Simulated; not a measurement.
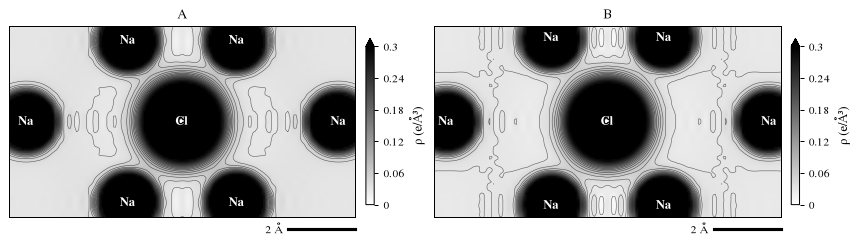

Na₃Cl. The valence pseudo-density of two cells that differ in size, on the (110) plane of each (indices in the axes of the calculation cell), at one length scale and on one colour scale; one has 27.1 and the other 30.0 Å³ an atom.

Space group P4/mmm; a cell that goes back to a database of computed crystals (as listed there, or changed since), not necessarily the ambient phase.

The calculation used Kohn-Sham DFT of a periodic cell, PBEsol, built-in PAW.

In a PAW calculation such maps are meaningful between the atoms, not at the nuclei.

Q: Which is the denser cell? Describe the effect of the change.

A: Panel A is the smaller cell, by 10 % in volume. From the larger cell to the smaller, the shortest Na–Cl contact goes from 3.01 to 2.91 Å, and the density at its midpoint from 0.1 to 0.12 e/Å³; the pressure goes from −0.4 to 1.1 GPa.

Run times: of two timed runs behind this (PBEsol single point; inputs of 4 atoms), the shorter needed 2.9 s of wall time and the longer 3 s, on one thread of Intel Xeon at 2.3 GHz. The hosts were shared, so the times are rough. The program was a development build.
